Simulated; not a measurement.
**Two runs on WS₂**

System: WS₂ (6 atoms in the cell).
Method of run A: DFT PBE, scalar-relativistic, plane waves, PAW, no spin polarisation.

The structure derives from an entry of the Crystallography Open Database. Text and figures count atoms from 1; the logs count them from 0 in places.

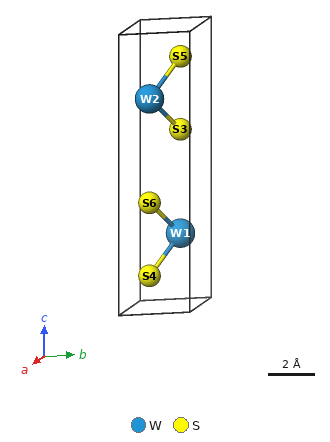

Figure 1. The structure (ball-and-stick view of the cell of the calculation, seen slightly off an axis; atoms are numbered from 1 in the order of the input).

The input, run A:
```yaml
crystal:
  lattice:
    - [3.1799996605, 0.0, 0.0]
    - [-1.5899998303, 2.75396049, 0.0]
    - [0.0, 0.0, 12.5]
  atoms:
    - { symbol: W, position: [0.3333333333, 0.6666666667, 0.25] }
    - { symbol: W, position: [0.6666666667, 0.3333333333, 0.75] }
    - { symbol: S, position: [0.3333333333, 0.6666666667, 0.62] }
    - { symbol: S, position: [0.6666666667, 0.3333333333, 0.12] }
    - { symbol: S, position: [0.3333333333, 0.6666666667, 0.88] }
    - { symbol: S, position: [0.6666666667, 0.3333333333, 0.38] }
basis:
  ecutwfc: 420
kpoints:
  mp_grid: { grid: [12, 12, 4] }
hamiltonian:
  xc: pbe
scf:
  occupations: { method: gaussian, width: 0.02 }
output:
  forces: true
  stress: true
  eigenvalues: true
  populations: true
```

Hardware: 1 thread of an x86-64 CPU, shared host.

Output, shortened to warnings, some set-up lines, iterations and results (run A):
```
Basis set: ecut = 420 eV, 2129 PW (Γ), exchange–correlation on 48×48×180 points (8 copies of the dense FFT grid, shifted against one another)
Symmetry: 24 space group operations
k-points: 57 of 576
Initial density: superposition of atomic densities (neutral atoms: chi_scale 0, normalization atom), corrected by the library's trained network
[...]
SCF iter   1: F=—  HF=-24382.669179 eV  |F-HF|=—  |Δ(HF+E_count)|=         —  Δρ=4.97e-3  dr2=1.20e-2  ethr=1.77e-3  ⟨swp⟩=6.4  Hψ=8489  notcnv=0
SCF iter   2: F=—  HF=-24382.675603 eV  |F-HF|=—  |Δ(HF+E_count)|=   6.42e-3  Δρ=2.76e-3  dr2=2.30e-3  ethr=2.30e-5  ⟨swp⟩=2.2  Hψ=3261  notcnv=0  defer=78
SCF iter   3: F=—  HF=-24382.679607 eV  |F-HF|=—  |Δ(HF+E_count)|=   4.00e-3  Δρ=1.04e-3  dr2=4.57e-4  ethr=4.41e-6  ⟨swp⟩=2.0  Hψ=2756  notcnv=0  defer=78
SCF iter   4: F=—  HF=-24382.680243 eV  |F-HF|=—  |Δ(HF+E_count)|=   6.36e-4  Δρ=7.26e-5  dr2=8.64e-6  ethr=8.78e-7  ⟨swp⟩=2.0  Hψ=2723  notcnv=0  defer=78
SCF iter   5: F=—  HF=-24382.680290 eV  |F-HF|=—  |Δ(HF+E_count)|=   4.69e-5  Δρ=1.65e-5  dr2=3.06e-7  ethr=1.66e-8  ⟨swp⟩=2.0  Hψ=2595  notcnv=0  defer=78
SCF iter   6: F=-24382.680290 eV  HF=-24382.680290 eV  |F-HF|=2.92e-8  |Δ(HF+E_count)|=   1.03e-7  Δρ=5.81e-6  dr2=4.27e-8  ethr=1.92e-10  ⟨swp⟩=8.7  Hψ=7797  notcnv=0
SCF 1 converged in 6 iterations: F = -24382.680290 eV  dr2 = 4.27e-8
SCF converged after 6 iterations
Free energy (F): -24382.680290 eV
Harris-Foulkes:  -24382.680290 eV  (|F-HF|=2.92e-8)
Internal energy: -24382.680290 eV  (E = F + TS)
E sigma→0 (E₀):  -24382.680290 eV
Fermi energy:    11.601115 eV
--- Per-component energies (eV) ---
  E_band       = -391.334832
  E_kinetic    = 1325.509147
  E_local      = -3460.140984  (includes V_loc(G=0)·N_el)
  E_nonlocal   = 114.407659
  E_hartree    = 1362.778146
  E_xc         = -921.929153
  E_vxc        = -826.959274  (∫ρ·V_xc dr)
  E_paw        = -19525.760155  (= ΣΔE_a)
  E_vpaw       = -269.709113  (= ΣTr[D̂ρ^β])
  E_aug_tail   = -0.000110  (compensation charges beyond the density's cutoff)
  E_ewald      = -3277.544841
  E_smearing   = -0.000000  (= −TS)
  E_closure    = 0.000000  (closes the sum)
  Σ components = -24382.680290   (vs F -24382.680290, Δ=0.00e0)
--- Forces (eV/Å), atoms counted from 1 ---
  atom   1  W      0.00000000    -0.00000000    -0.00000000
  atom   2  W      0.00000000     0.00000000     0.00000000
  atom   3  S      0.00000000    -0.00000000     1.05722042
  atom   4  S     -0.00000000     0.00000000     1.05722042
  atom   5  S      0.00000000    -0.00000000    -1.05722042
  atom   6  S      0.00000000     0.00000000    -1.05722042
  max |Σ_I F_I| component: 2.31e-18 eV/Å
--- Stress (GPa, compression-positive) ---
       -2.046712       0.000000      -0.000000
        0.000000      -2.046712      -0.000000
       -0.000000      -0.000000      -6.966321
  P = ⅓ Tr σ = -3.6866 GPa (-36.866 kbar)
--- Löwdin populations: 6 sites ---
  site symbol       q [e]
     0      W     13.5072
     1      W     13.5072
     2      S      6.1319
     3      S      6.1319
     4      S      6.1319
     5      S      6.1319
  spilling = 0.008806 (of n_electrons = 52.000000)
```

The input of run B differs as follows (lines with − go, lines with + come):
```diff
-    - [3.1799996605, 0.0, 0.0]
-    - [-1.5899998303, 2.75396049, 0.0]
-    - [0.0, 0.0, 12.5]
+    - [3.0667916726, 0.0, 0.0]
+    - [-1.5333958363, 2.6559194966, 0.0]
+    - [0.0, 0.0, 12.055]
-  xc: pbe
+  xc: lda
-  populations: true
```

How does run B compare with run A?

The total energies belong to different methods, so their difference says nothing on which is more stable or more accurate. The gap on the mesh goes from 0.99 to 0.81 eV. The pressure goes from −3.69 to 6.89 GPa. The largest force goes from 1.057 to 0.354 eV/Å. The volume per atom goes from 18.24 to 16.36 Å³. The functional changes from PBE to LDA. The SCF takes 7 iterations against 6. The plane waves at Γ go from 2129 to 1889.

Output, shortened to warnings, some set-up lines, iterations and results (run B):
```
Basis set: ecut = 420 eV, 1889 PW (Γ)
Symmetry: 24 space group operations
k-points: 57 of 576
Initial density: superposition of atomic densities (neutral atoms: chi_scale 0, normalization atom), corrected by the library's trained network
[...]
SCF iter   1: F=—  HF=-23743.311310 eV  |F-HF|=—  |Δ(HF+E_count)|=         —  Δρ=1.01e-2  dr2=1.35e-1  ethr=1.77e-3  ⟨swp⟩=6.7  Hψ=8716  notcnv=0
SCF iter   2: F=—  HF=-23743.288614 eV  |F-HF|=—  |Δ(HF+E_count)|=   2.27e-2  Δρ=4.25e-3  dr2=8.59e-3  ethr=2.60e-4  ⟨swp⟩=2.7  Hψ=2882  notcnv=0  defer=85
SCF iter   3: F=—  HF=-23743.287812 eV  |F-HF|=—  |Δ(HF+E_count)|=   8.02e-4  Δρ=2.33e-3  dr2=2.94e-3  ethr=1.65e-5  ⟨swp⟩=1.7  Hψ=1919  notcnv=0  defer=85
SCF iter   4: F=—  HF=-23743.287472 eV  |F-HF|=—  |Δ(HF+E_count)|=   3.39e-4  Δρ=3.14e-4  dr2=1.54e-4  ethr=5.66e-6  ⟨swp⟩=2.6  Hψ=2582  notcnv=0  defer=85
SCF iter   5: F=—  HF=-23743.287457 eV  |F-HF|=—  |Δ(HF+E_count)|=   1.56e-5  Δρ=5.26e-5  dr2=4.66e-6  ethr=2.97e-7  ⟨swp⟩=2.0  Hψ=2322  notcnv=0  defer=85
SCF iter   6: F=—  HF=-23743.287455 eV  |F-HF|=—  |Δ(HF+E_count)|=   1.92e-6  Δρ=9.91e-6  dr2=1.30e-7  ethr=8.97e-9  ⟨swp⟩=2.0  Hψ=2703  notcnv=0  defer=85
SCF iter   7: F=-23743.287455 eV  HF=-23743.287455 eV  |F-HF|=6.69e-10  |Δ(HF+E_count)|=   2.37e-8  Δρ=1.60e-6  dr2=2.57e-9  ethr=1.92e-10  ⟨swp⟩=9.2  Hψ=7842  notcnv=0
SCF 1 converged in 7 iterations: F = -23743.287455 eV  dr2 = 2.57e-9
SCF converged after 7 iterations
Free energy (F): -23743.287455 eV
Harris-Foulkes:  -23743.287455 eV  (|F-HF|=6.69e-10)
Internal energy: -23743.287455 eV  (E = F + TS)
E sigma→0 (E₀):  -23743.287455 eV
Fermi energy:    13.219387 eV
--- Per-component energies (eV) ---
  E_band       = -318.965955
  E_kinetic    = 1347.798686
  E_local      = -3337.803553  (includes V_loc(G=0)·N_el)
  E_nonlocal   = 131.033687
  E_hartree    = 1331.020060
  E_xc         = -922.560368
  E_vxc        = -838.364728  (∫ρ·V_xc dr)
  E_paw        = -18895.422326  (= ΣΔE_a)
  E_vpaw       = -283.668808  (= ΣTr[D̂ρ^β])
  E_aug_tail   = -0.000135  (compensation charges beyond the density's cutoff)
  E_ewald      = -3398.532601
  E_core_change = 1.179096  (= ΣΔE_core)
  E_smearing   = -0.000000  (= −TS)
  E_closure    = -0.000000  (closes the sum)
  Σ components = -23743.287455   (vs F -23743.287455, Δ=0.00e0)
--- Forces (eV/Å), atoms counted from 1 ---
  atom   1  W     -0.00000000    -0.00000000    -0.00000000
  atom   2  W     -0.00000000     0.00000000     0.00000000
  atom   3  S     -0.00000000    -0.00000000    -0.35410491
  atom   4  S     -0.00000000     0.00000000    -0.35410491
  atom   5  S      0.00000000    -0.00000000     0.35410491
  atom   6  S      0.00000000     0.00000000     0.35410491
  max |Σ_I F_I| component: 5.55e-17 eV/Å
--- Stress (GPa, compression-positive) ---
        8.138449       0.000000      -0.000000
       -0.000000       8.138449      -0.000000
       -0.000000      -0.000000       4.393461
  P = ⅓ Tr σ = 6.8901 GPa (68.901 kbar)
```

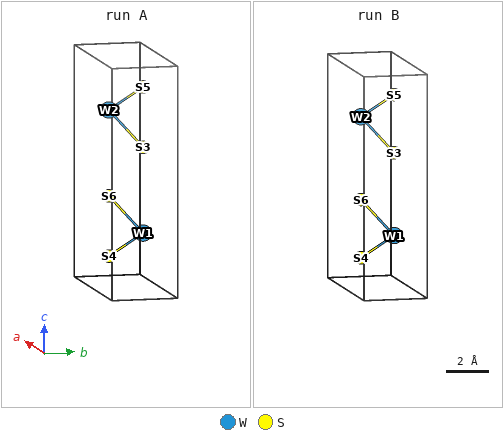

Figure 2. The two input geometries at one scale (ball-and-stick view of the cell of the calculation, seen at an oblique angle). The atoms keep their places relative to the cell (all moves are under 0.005 Å). The volume changes by −10.3 %, with a = b 3.180 → 3.067 Å (−3.6 %), c 12.500 → 12.055 Å (−3.6 %). Among the contacts that change: W1–S4 2.452 → 2.365 Å.

The two runs side by side:

| quantity | run A | run B |
| --- | --- | --- |
| outcome | converged | converged |
| free energy per atom (eV) | −4063.7800 | −3957.2146 |
| gap on the mesh (eV) | 0.99 | 0.81 |
| pressure (GPa) | −3.69 | 6.89 |
| volume per atom (Å³) | 18.24 | 16.36 |
| largest force (eV/Å) | 1.057 | 0.354 |
| SCF iterations | 6 | 7 |
| irreducible k-points | 57 | 57 |
| plane waves at Γ | 2129 | 1889 |
| wall time (shared host) | 7.8 s | 6.3 s |

For both runs: Spin–orbit coupling is left out, which matters for W. For run B: The cell is under a pressure of 6.9 GPa at this level, so it is not at its volume of zero pressure.
